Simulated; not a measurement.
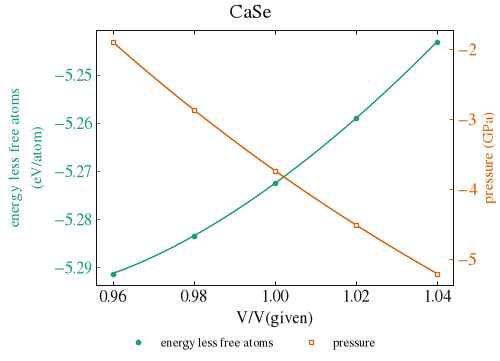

**Figure.** Energy less free atoms and pressure against V/V(given) for CaSe, space group Fm-3m (No. 225).

V(given) is 26.20 Å³/atom.

The energy less free atoms rises from −5.2913 eV/atom at V/V(given) 0.96 to −5.2432 eV/atom at 1.04. The pressure falls from −1.894 GPa at V/V(given) 0.96 to −5.208 GPa at 1.04.

Calculation: periodic Kohn-Sham DFT of a crystal at fixed atoms, scaled to the stated factor times the given cell; pressure positive in compression, energy less spherical unpolarised free atoms. Level: LDA.

- method: all-electron LAPW
- relativity: scalar
- k mesh: 9×9×9
- occupations: Fermi–Dirac
- smearing width: 0.03 eV
- basis error target: 0.25 (meV/atom)
- nucleus: Gaussian

Structure:
```
CELL_PARAMETERS angstrom
0.00000 2.97024 2.97024
2.97024 0.00000 2.97024
2.97024 2.97024 0.00000
ATOMIC_POSITIONS crystal
Ca 0.00000 0.00000 0.00000
Se 0.50000 0.50000 0.50000
```

Keep in mind: the volumes run don't bracket the minimum of the energy, so any equilibrium value is extrapolated.

One of the inputs:
```
crystal:
  lattice:
    - [0.0, 2.9702381052, 2.9702381052]
    - [2.9702381052, 0.0, 2.9702381052]
    - [2.9702381052, 2.9702381052, 0.0]
  atoms:
    - { symbol: Ca, position: [0.0, 0.0, 0.0] }
    - { symbol: Se, position: [0.5, 0.5, 0.5] }
kpoints:
  mp_grid: { grid: [9, 9, 9] }
  band_path:
    path:
      - [0.0, 0.0, 0.0]
      - [0.5, 0.0, 0.5]
      - [0.625, 0.25, 0.625]
      - [0.375, 0.375, 0.75]
      - [0.0, 0.0, 0.0]
      - [0.5, 0.5, 0.5]
      - [0.5, 0.25, 0.75]
      - [0.5, 0.0, 0.5]
    npoints: 14
scf:
  occupations: { method: fermi_dirac, width: 0.03 }
hamiltonian:
  xc: lda
  pseudopotentials: { kind: all_electron, lapw: { basis_error: 0.00025 } }
output:
  forces: true
  stress: true
  eigenvalues: true
  populations: true
  dos: { projected: true, de: 0.2, e_range: [-14, 8] }
```

Command:
```bash
dft run input.yaml --threads 1 --pin off --max-ram 2048MiB --backend cpu --events-out ev --progress --plain --runs-dir out
```

Run times: 5 timed runs behind this (inputs of 2 atoms) needed 13 to 27 s of wall time each (median 13 s), on one thread of Arm Neoverse N1. The hosts were shared, and the program was a development build.
